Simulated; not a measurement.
Given this structure:

```xyz
5
Lattice="3.9384 0.0000 0.0000 0.0000 3.9384 0.0000 0.0000 0.0000 3.9384" Properties=species:S:1:pos:R:3 pbc="T T T"
Ba    0.0000    0.0000    0.0000
Ru    1.9692    1.9692    1.9692
O     1.9692    1.9692    0.0000
O     1.9692    0.0000    1.9692
O     0.0000    1.9692    1.9692
```

### Interpret the file: composition, symmetry and coordination.

The solid is BaRuO3. The lattice is primitive cubic and the space group Pm-3m (No. 221). Prototype: cubic perovskite. In the cell are 1 Ba, 1 Ru, 3 O, which makes 1 formula unit. The polyhedra are RuO6 octahedra; they share corners. The Ba atoms are each bonded to twelve O in a cuboctahedral arrangement at 2.78 Å. The neighbours of Ru are six O in an octahedral arrangement at 1.97 Å. O is coordinated by four Ba and two Ru in a distorted octahedral arrangement (2.78 Å to Ba, 1.97 Å to Ru). The bonds build a three-dimensional framework.

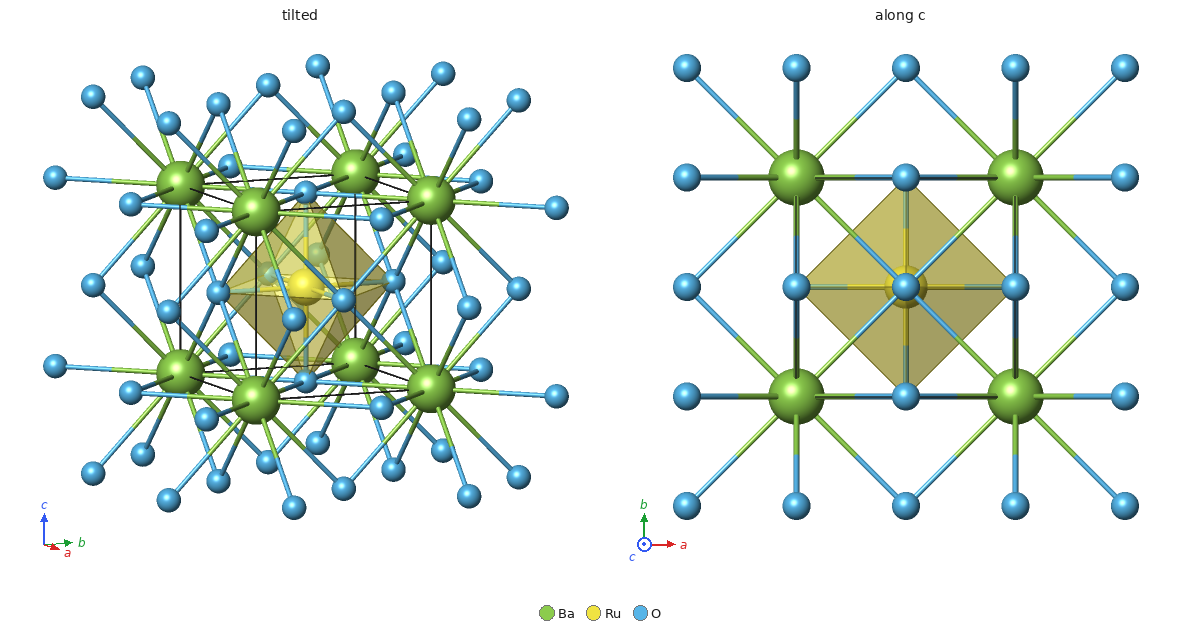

Shown here is a polyhedral view of the crystal, taken slightly off an axis and along the c axis. Thin lines show the conventional unit cell, with boundary atoms drawn in all their periodic places. Some neighbours outside the box are added. Colours: barium green, ruthenium yellow, oxygen blue.

Its origin is a structure listed in the Materials Project. The cell was then strained or its atoms displaced on purpose. The program was used for an electronic-structure calculation on it.

At this level of theory the cell isn't at rest (compressed, at 12 GPa), so its distances can differ from those at equilibrium, the more so the softer the solid.

Time and hardware: the r2SCAN single point behind this (5 atoms in its input) needed 22 s on one thread (processor not recorded). Command: `dft run input.yaml --threads 1 --pin off --max-ram 2560MiB --backend cpu --events-out ev --progress --plain --runs-dir out`. The program was a development build.
